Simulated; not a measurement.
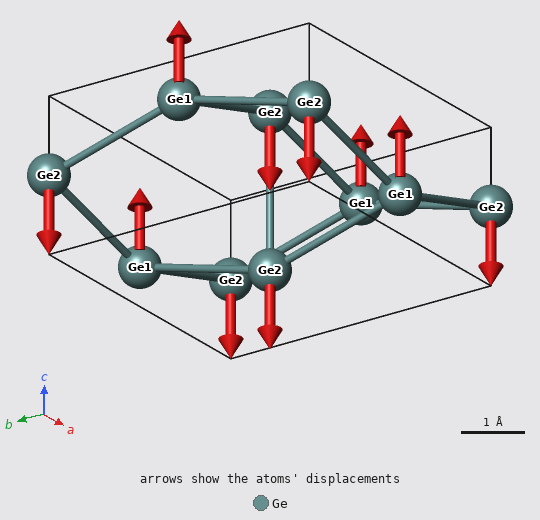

One vibrational mode of solid Ge at the zone centre. The red arrows give the relative displacements of the atoms. Style: ball-and-stick. Shown: the conventional cell (2 times the calculation's cell), from a free direction. Lengths and directions refer to the drawn axes.

Level of theory: DFT LDA, scalar-relativistic, plane waves, PAW.

The input:
```yaml
crystal:
  lattice:
    - [-2.5437450514, 2.5437450514, 1.3863343068]
    - [2.5437450514, -2.5437450514, 1.3863343068]
    - [2.5437450514, 2.5437450514, -1.3863343068]
  atoms:
    - { symbol: Ge, position: [0.25, 0.75, 0.5] }
    - { symbol: Ge, position: [0.5, 0.5, 0.0] }
basis:
  ecutwfc: 420
kpoints:
  mp_grid: { grid: [16, 16, 16] }
hamiltonian:
  xc: lda
scf:
  occupations: { method: fermi_dirac, width: 0.15 }
output:
  eigenvalues: true
phonons:
  method: dfpt
  eigenvectors: true
```

Command:
```bash
dft run input.yaml --threads 1 --pin off --max-ram 3072MiB --backend cpu --events-out ev --progress --plain --runs-dir out
```

The frequencies depend somewhat on the k-mesh and the smearing.

Question: Describe the mode and give its frequency.

Answer: This is the B₁g mode at 73 cm⁻¹, the lowest optical level, Raman-active by symmetry. All motion is along c; atoms of one kind move against one another, with no net shift of their sublattice.

The LDA phonon run behind this needed 87 s of wall time on one thread of Intel Xeon Platinum 8488C (Sapphire Rapids), with a peak memory of 1.5 GiB. The host was shared, so the time is rough. The program was a development build.
